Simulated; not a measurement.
System: CsPbCl3.

Space group Amm2. Spin-orbit coupling, left out here, splits and shifts the levels of such heavy elements, by tenths of an eV up to several eV. The cell comes from a database of computed structures, not from a measurement.

```
Cs Pb Cl
1.0
     5.76357    0.00000    0.00000
     0.00000   11.11826    0.00000
     0.00000    0.00000   11.13439
Cs Pb Cl
4 4 12
Direct
  0.50000 0.50000 0.49499
  0.50000 0.00000 0.99499
  0.50000 0.00000 0.48979
  0.50000 0.50000 0.98979
  0.00000 0.25064 0.24279
  0.00000 0.75064 0.74279
  0.00000 0.74936 0.24279
  0.00000 0.24936 0.74279
  0.00000 0.19135 0.49324
  0.00000 0.69135 0.99324
  0.50000 0.74895 0.24066
  0.50000 0.24895 0.74066
  0.50000 0.25105 0.24066
  0.50000 0.75105 0.74066
  0.00000 0.50000 0.30461
  0.00000 0.00000 0.80461
  0.00000 0.00000 0.18523
  0.00000 0.50000 0.68523
  0.00000 0.80865 0.49324
  0.00000 0.30865 0.99324
```

Computed with DFT PBE, scalar-relativistic, plane waves, PAW.

**What makes up the frontier states of this crystal?**

It is gapped, with a Kohn–Sham gap of 2.3 eV on the k-point mesh.
- The top of the valence band: Cl 3p (70 %) and Pb 6s (25 %) by Löwdin projection on a minimal orbital set; in space Cl about 75 %, Pb about 25 % and Cs little.
- The bottom of the conduction band: Pb 6p (85 %) by Löwdin projection on a minimal orbital set; in space Cl about 50 %, Pb about 45 % and Cs little. The two measures disagree here: the projection uses a minimal set of atomic orbitals, while the spatial cells share out diffuse density by volume.

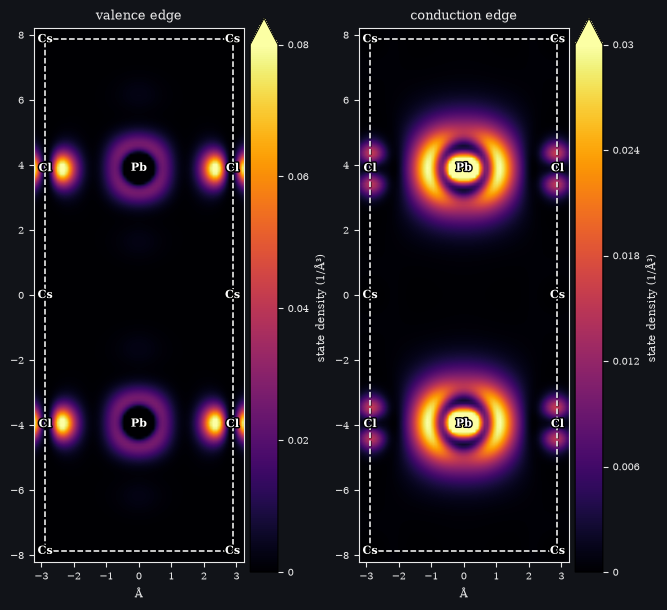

Computed densities of these states (windows −0.6 to 0.0 eV and +2.2 to +2.9 eV about the valence-band maximum) on the (011̄) plane of the conventional cell.

In a PAW calculation such maps are meaningful between the atoms, not at the nuclei.

Run time: 34 s on 2 threads of Arm Neoverse V1 (shared host), peak memory 0.76 GiB.
